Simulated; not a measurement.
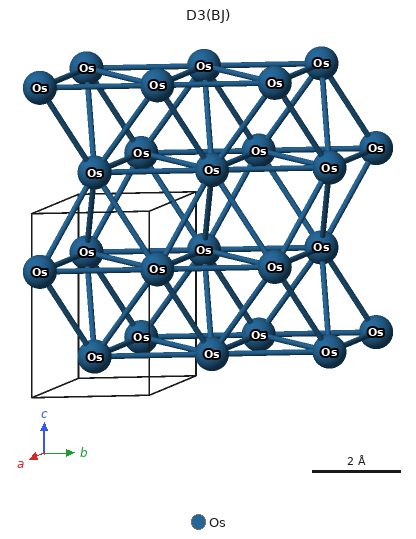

A crystal of Os (set up in P6_3/mmc), relaxed (cell and atoms) with several dispersion corrections. The picture shows the result with D3(BJ). A ball-and-stick model of the cell of the calculation, repeated 2 × 3 × 2 with one cell outlined, seen slightly off an axis.

Computed with an electronic-structure code: PBEsol, built-in PAW. Settings: plane-wave cutoff 420 eV; k-point mesh 11 × 11 × 6; occupations fermi-dirac; smearing width 0.05 eV; no spin polarisation; cell and atoms relaxed; force threshold 0.01 eV/Å.

| dispersion correction | volume (Å³/atom) | a (Å) | c (Å) |
| --- | --- | --- | --- |
| D3(BJ) | 13.647 | 2.711 | 4.288 |
| D4 | 13.759 | 2.719 | 4.299 |
| none | 13.895 | 2.728 | 4.312 |
| D3(BJ)-ATM | ? | ? | ? |

One row is withheld. What does the calculation give there?

With D3(BJ)-ATM the volume falls between D3(BJ) (13.647) and D4 (13.759). The calculation gives 13.702 Å³/atom (a = 2.715 Å, c = 4.294 Å). In order of volume: D3(BJ) < D3(BJ)-ATM < D4 < none; the spread is 1.8 %.

Whether another phase lies lower wasn't checked.

Cost: 4 timed runs behind this (inputs of 2 atoms) took 4.9 to 6 s of wall time each, on 2 threads of Arm Neoverse V2. For example: PBEsol cell relaxation, 4.9 s; PBEsol+D4 cell relaxation, 5.6 s; PBEsol+D3(BJ) cell relaxation, 6 s. This isn't a like-for-like benchmark. The hosts were shared, and the program was a development build.
